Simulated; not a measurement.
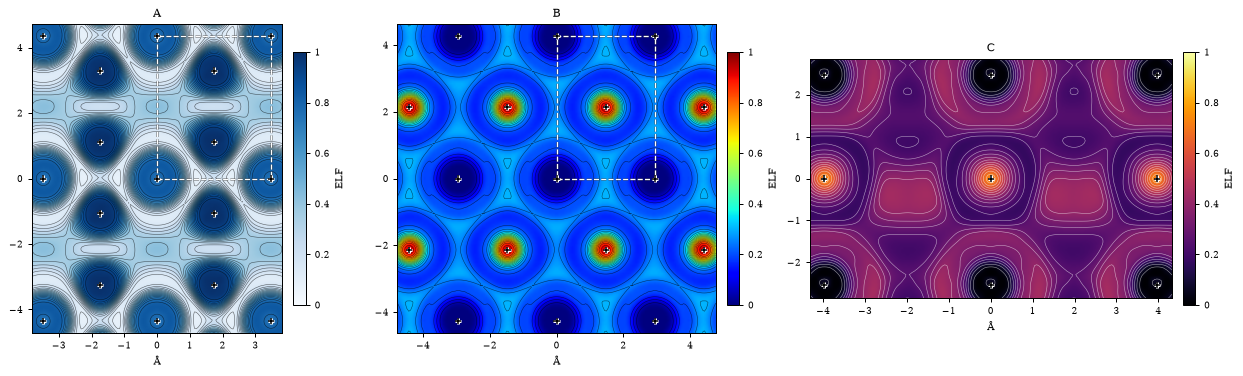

The electron localisation function of 3 systems, each on a plane through atoms (crosses mark nuclei in the plane).

Theory: DFT PBEsol, scalar-relativistic, plane waves, PAW.

System 1: HfH$_{2}$, the (100) plane of the conventional cell. Space group I4mm; changed on purpose from its base cell (all H atoms moved +0.025 Å, as atom 2 along Cartesian [0 0 1]); computed pressure about −5 GPa in this cell.

```cif
data_structure
_symmetry_space_group_name_H-M 'P 1'
_symmetry_Int_Tables_number 1
_cell_length_a 3.4780
_cell_length_b 3.4780
_cell_length_c 4.3610
_cell_angle_alpha 90.000
_cell_angle_beta 90.000
_cell_angle_gamma 90.000
_cell_volume 52.75
loop_
_atom_site_label
_atom_site_type_symbol
_atom_site_fract_x
_atom_site_fract_y
_atom_site_fract_z
_atom_site_occupancy
Hf1 Hf 0.00000 0.00000 0.00000 1
Hf2 Hf 0.50000 0.50000 0.50000 1
H1 H 0.00000 0.50000 0.25573 1
H2 H 0.50000 0.00000 0.75573 1
H3 H 0.50000 0.00000 0.25573 1
H4 H 0.00000 0.50000 0.75573 1
```

System 2: Ni$_{2}$Ge, the (010) plane of the conventional cell. Space group P-3m1; a cell that goes back to a database of computed crystals (as listed there, or changed since), not necessarily the ambient phase; not relaxed (largest force 0.7 eV/Å); computed without spin polarisation.

System 3: ZnCu, the (101) plane of the conventional cell. Space group P4/mmm; changed on purpose from its base cell (strain +0.000 along x and y, +0.050 along z, atoms carried along); computed pressure about −10 GPa in this cell; computed without spin polarisation.

```
Zn Cu
1.0
     2.94500    0.00000    0.00000
     0.00000    2.94500    0.00000
     0.00000    0.00000    3.09225
Zn Cu
1 1
Direct
  0.50000 0.50000 0.50000
  0.00000 0.00000 0.00000
```

Q: Which map belongs to which system?

A: Panel A is system 1, HfH$_{2}$: the plane holds Hf and H. Hf–H (2.07 Å): the ELF climbs to about 1 towards the hydrogen. Panel B is system 3, ZnCu: the plane holds Zn and Cu. Zn–Cu (2.59 Å): the ELF is about 0.25 at the midpoint; no shared electron pair shows on this line. Panel C is system 2, Ni$_{2}$Ge: the plane holds Ni and Ge. Ni–Ge (2.48 Å): the ELF is about 0.35 at the midpoint.

Run times: 3 timed runs behind this (PBEsol single point; inputs of 2 to 6 atoms) needed 12 to 50 s of wall time each, on 1 to 2 threads of Arm Neoverse V1 or Arm Neoverse V2. Launch command of the longest: `dft run input.yaml --threads 1 --pin off --max-ram 2560MiB --backend cpu --events-out ev --progress --plain --runs-dir out`. The hosts were shared with other jobs. The program was a development build.
